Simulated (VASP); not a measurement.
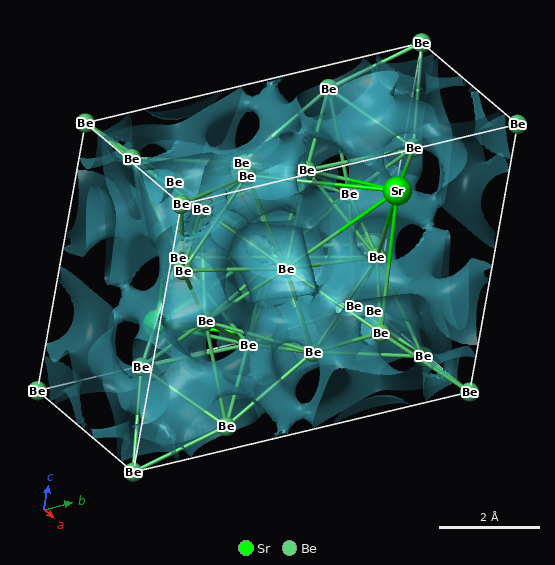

SrBe13. Isosurface of the electron localisation function at 0.6 (cyan), seen slightly off an axis. Only the valence region is drawn (cores and ρ < 0.01 e/Å³ removed). Sticks mark near contacts.

Space group Fm-3c; a cell that goes back to a database of computed crystals (as listed there, or changed since), not necessarily the ambient phase.

These are results of Kohn-Sham DFT of a periodic cell, PBE, VASP PAW PBE potentials, recommended (VASP), not measurements.

```cif
data_structure
_symmetry_space_group_name_H-M 'P 1'
_symmetry_Int_Tables_number 1
_cell_length_a 7.3670
_cell_length_b 7.3670
_cell_length_c 7.3670
_cell_angle_alpha 60.000
_cell_angle_beta 60.000
_cell_angle_gamma 60.000
_cell_volume 282.72
loop_
_atom_site_label
_atom_site_type_symbol
_atom_site_fract_x
_atom_site_fract_y
_atom_site_fract_z
_atom_site_occupancy
Sr1 Sr 0.75000 0.75000 0.75000 1
Sr2 Sr 0.25000 0.25000 0.25000 1
Be1 Be 0.00000 0.00000 0.00000 1
Be2 Be 0.50000 0.50000 0.50000 1
Be3 Be 0.71380 0.28620 0.93487 1
Be4 Be 0.43487 0.78620 0.21380 1
Be5 Be 0.21380 0.56513 0.43487 1
Be6 Be 0.43487 0.56513 0.78620 1
Be7 Be 0.56513 0.43487 0.21380 1
Be8 Be 0.56513 0.78620 0.43487 1
Be9 Be 0.21380 0.43487 0.78620 1
Be10 Be 0.93487 0.28620 0.06513 1
Be11 Be 0.06513 0.28620 0.71380 1
Be12 Be 0.28620 0.06513 0.93487 1
Be13 Be 0.06513 0.71380 0.93487 1
Be14 Be 0.28620 0.93487 0.71380 1
Be15 Be 0.93487 0.71380 0.28620 1
Be16 Be 0.71380 0.06513 0.28620 1
Be17 Be 0.71380 0.93487 0.06513 1
Be18 Be 0.21380 0.78620 0.56513 1
Be19 Be 0.78620 0.43487 0.56513 1
Be20 Be 0.78620 0.56513 0.21380 1
Be21 Be 0.43487 0.21380 0.56513 1
Be22 Be 0.56513 0.21380 0.78620 1
Be23 Be 0.78620 0.21380 0.43487 1
Be24 Be 0.93487 0.06513 0.71380 1
Be25 Be 0.28620 0.71380 0.06513 1
Be26 Be 0.06513 0.93487 0.28620 1
```

Describe the localisation domains.

Answer. The surface consists of one network that runs through the whole crystal, counted in one cell of 28 atoms. Any copies at cell faces, edges or corners count once.

Values along some short contacts:
Be–Be (2.16 Å): the ELF peaks at about 0.60 between the atoms. Sr–Be (3.08 Å): the ELF is about 0.10 at the midpoint; no localised pair shows between them.

Cost: the PBE single point behind this (28 atoms in its input) took 10 min of wall time on one MPI rank of Intel Xeon Platinum 8488C (Sapphire Rapids). Launch command: `mpirun -np 1 vasp_std > vasp.out`. The host was shared with other jobs.
